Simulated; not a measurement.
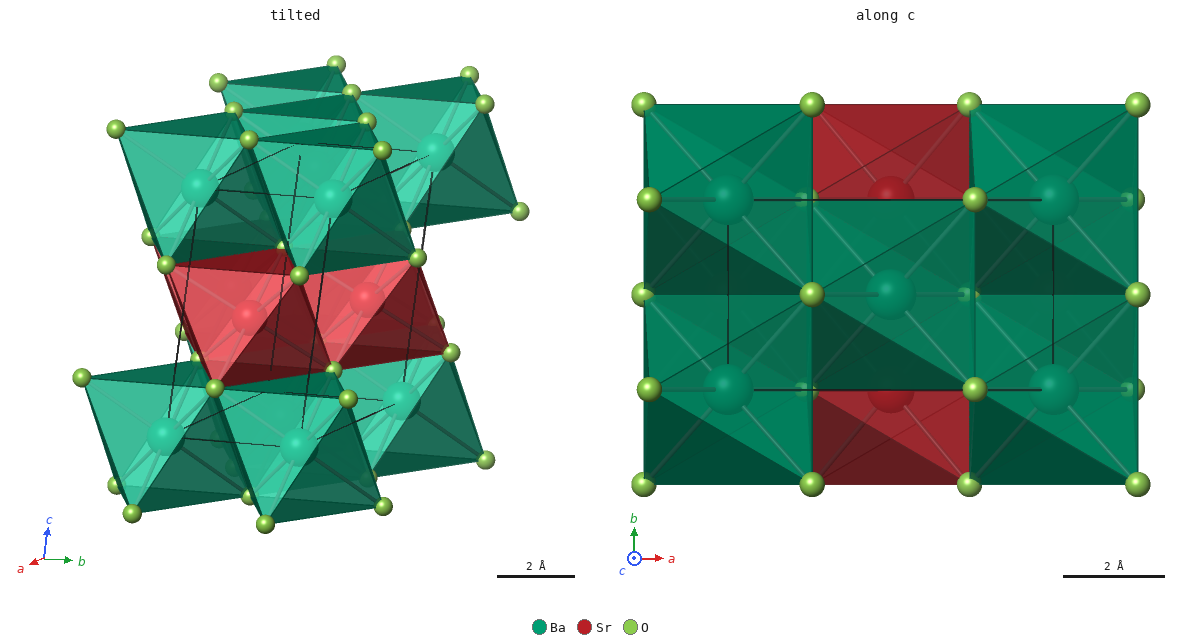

Polyhedral representation of a periodic structure, projected slightly off an axis and along the c axis. The parallelepiped is the conventional unit cell. Some atoms of the next cells are drawn as well.

BaSrO2, space group C2/m (No. 12), a = 6.906 Å, b = 3.776 Å, c = 6.620 Å, α = 90.00°, β = 110.35°, γ = 90.00°. Its origin is a structure listed in the Materials Project. The cell was then strained or its atoms displaced on purpose. It went into a calculation with the program.

This one geometry was computed with an electronic-structure code (DFT, plane waves, PAW) at three levels of theory: r2SCAN, PBE and HSE06. It was relaxed with r2SCAN and then strained.

### Which level gives the highest pressure at this volume, and what does that say about its equilibrium volume?

Highest: PBE (-2.4 GPa), which points to the largest equilibrium volume. Lowest, with the smallest volume: r2SCAN (-3.9 GPa) and HSE06 (-4.2 GPa). Levels within 0.5 GPa of each other can't be told apart.

### How does the band gap change with the level of theory?

PBE: a gap of 2.69 eV, direct; r2SCAN: a gap of 3.07 eV, direct; HSE06: a gap of 4.04 eV, indirect, though the smallest direct gap is only 1 meV larger.

### Collect the results in a table.

| level | cutoff (eV) | k-mesh of the run's cell | gap (eV) | pressure (GPa) |
| --- | --- | --- | --- | --- |
| r2SCAN | 500 | 8×8×8 | 3.07 | -3.9 |
| PBE | 420 | 8×8×8 | 2.69 | -2.4 |
| HSE06 | 420 | 6×6×6 | 4.04 | -4.2 |

Gaps are taken on the k-mesh, the band path or extra points of each run.

Wall times with 4 atoms in the input: PBE single point, 6.4 s; r2SCAN single point, 13 s; HSE06 single point, 5.1 min. They ran on 4 threads of Intel Xeon at 2.7 GHz. Launch command: `dft run input.yaml --threads 4 --pin off --max-ram 4608MiB --backend cpu --events-out ev --progress --plain --runs-dir out`. The times give a sense of scale, and aren't a controlled comparison. The hosts were shared, and the program was a development build.
